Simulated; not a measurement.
# Te2Mo: what the fields show

Input

```
crystal:
  lattice:
    - [3.4665480215, 0.0, 0.0]
    - [-1.7332740108, 3.0021186501, 0.0]
    - [0.0, 0.0, 17.5198113284]
  atoms:
    - { symbol: Te, position: [0.3333333333, 0.6666666667, 0.8975342416] }
    - { symbol: Te, position: [0.3333333333, 0.6666666667, 0.1024657584] }
    - { symbol: Mo, position: [0.0, 0.0, 0.0] }
basis:
  ecutwfc: 420
kpoints:
  mp_grid: { grid: [12, 12, 2] }
hamiltonian:
  xc: lda
scf:
  occupations: { method: gaussian, width: 0.05 }
output:
  forces: true
  stress: true
  eigenvalues: true
  write_density: true
  write_potential: true
  elf: true
  volumetric_format: npy
```

Run with:

```sh
dft run input.yaml --threads 1 --pin off --max-ram 2560MiB --backend cpu --events-out ev --progress --plain --runs-dir out
```

Below, planes, directions and counts refer to the conventional cell (a = 3.47 Å, b = 3.47 Å, c = 17.52 Å, α = 90.00°, β = 90.00°, γ = 120.00°).

Space group P-6m2; a cell that goes back to a database of computed crystals (as listed there, or changed since), not necessarily the ambient phase; computed without spin polarisation.

The calculation used an electronic-structure code, DFT LDA, scalar-relativistic, plane waves, PAW.

In a PAW calculation such maps are meaningful between the atoms, not at the nuclei.

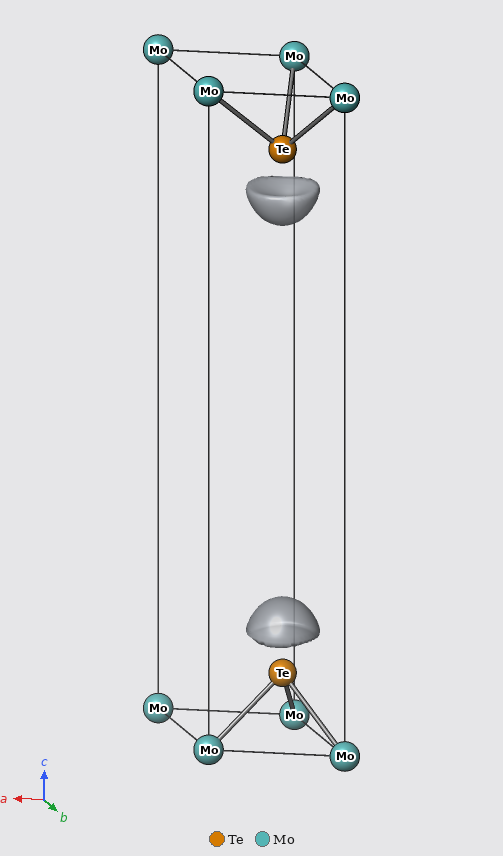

Figure 1. Isosurface of the ELF at 0.75 (grey), seen at an oblique angle. Core shells and regions of very low density are left out. Sticks mark near contacts.

Question: What do the ELF domains correspond to?

Answer: The surface consists of two lobes on Te, pointing away from the bonds (lone pairs), counted in one cell of 3 atoms. Any copies at cell faces, edges or corners count once. Profiles from the grid: Te–Mo (2.69 Å): the ELF is about 0.55 at the midpoint.

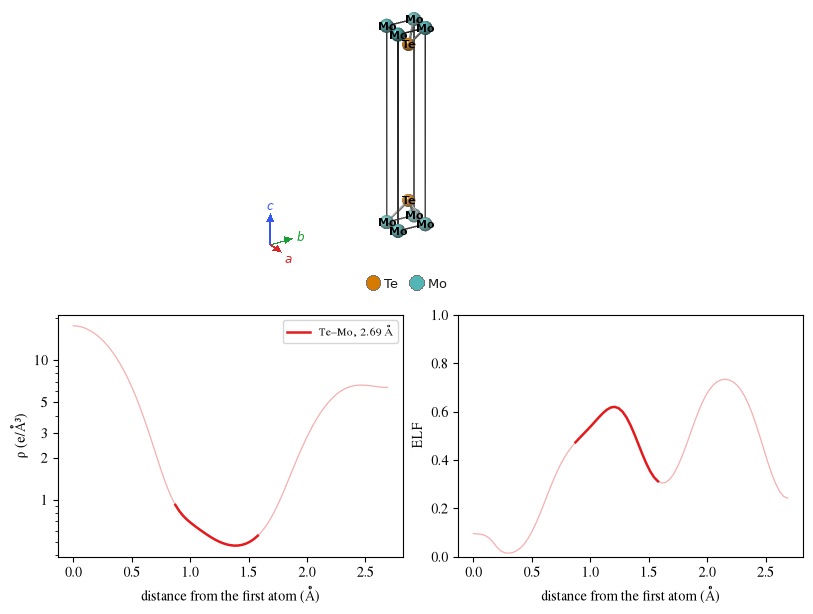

Figure 2. Valence pseudo-density and ELF along straight lines between neighbouring atoms. Thin, pale parts lie inside the atomic spheres. The structure is drawn too.

Question: What can be read from the curves?

Answer: Te–Mo (2.69 Å): ρ is about 0.47 e/Å³ halfway; the ELF is about 0.55 at the midpoint.

Question: Does the calculation give a band gap?

Answer: It is gapped, with a Kohn–Sham gap of 1.2 eV at the computed k-points (the band edges may lie off the mesh, which would make the gap smaller).

Time and hardware: the LDA single point behind this (3 atoms in its input) needed 62 s on one thread of AMD EPYC (Zen 3), with a peak memory of 0.45 GiB. The host was shared with other jobs. The program was a development build.
